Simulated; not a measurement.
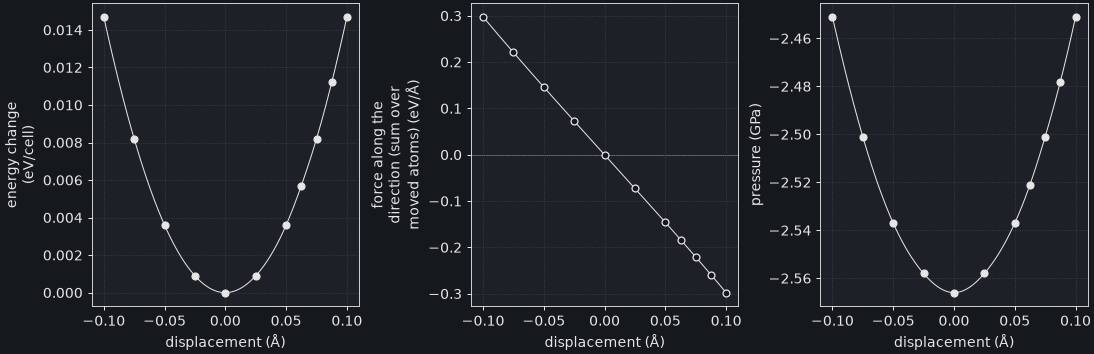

Plotted: energy change, force along the direction (sum over moved atoms) and pressure against displacement for YZn, space group Fm-3m (No. 225).

Structure:
```yaml
crystal:
  lattice:
    - [0.00000, 2.96299, 2.96299]
    - [2.96299, 0.00000, 2.96299]
    - [2.96299, 2.96299, 0.00000]
  atoms:
    - { symbol: Y, position: [0.00000, 0.00000, 0.00000] }
    - { symbol: Zn, position: [0.50000, 0.50000, 0.50000] }
```

Calculation: all atoms of one element of a crystal moved along a line, all else fixed, by plane-wave density functional theory with PAW datasets, free energies less that of the undisturbed cell, pressure positive in compression; scalar-relativistic. Level: PBEsol, no spin polarisation.

wave cutoff 420 eV; k mesh 14×14×14; occupations Gaussian; smearing width 0.15 eV; k shift (0, 0, 0) (mesh steps); start as given; moved element Zn; direction (0, 0, 1) (Cartesian unit vector).

The points at displacement −0.075, −0.025, 0.05 and 0.1 follow from computed ones by symmetry.

### Is the given structure stable along this path?

Yes: the energy rises on both sides of the starting structure, which is therefore a minimum along this path.

### How does the force along the direction (sum over moved atoms) vary with displacement?

It falls from 0.2977 eV/Å at displacement −0.1000 Å to −0.2977 eV/Å at 0.1000 Å, and changes sign near 0.000 Å.

Limits of the calculation: reference crystal is not relaxed.

The computed values:

```tsv
displacement (Å)	energy change (eV/cell)	force along the direction (sum over moved atoms) (eV/Å)	pressure (GPa)
-0.1000	0.0147	0.2977	-2.451
-0.0750	0.0082	0.2208	-2.501
-0.0500	0.0036	0.1460	-2.537
-0.0250	0.0009	0.0726	-2.558
0.0000	0.0000	0.0000	-2.566
0.0250	0.0009	-0.0726	-2.558
0.0500	0.0036	-0.1460	-2.537
0.0625	0.0057	-0.1832	-2.521
0.0750	0.0082	-0.2208	-2.501
0.0875	0.0112	-0.2589	-2.478
0.1000	0.0147	-0.2977	-2.451
```

Run times: 7 of the runs behind this (PBEsol single point; inputs of 2 atoms) needed 3.7 to 13 s of wall time each (median 12 s), on one thread (processor not recorded). The program was a development build.
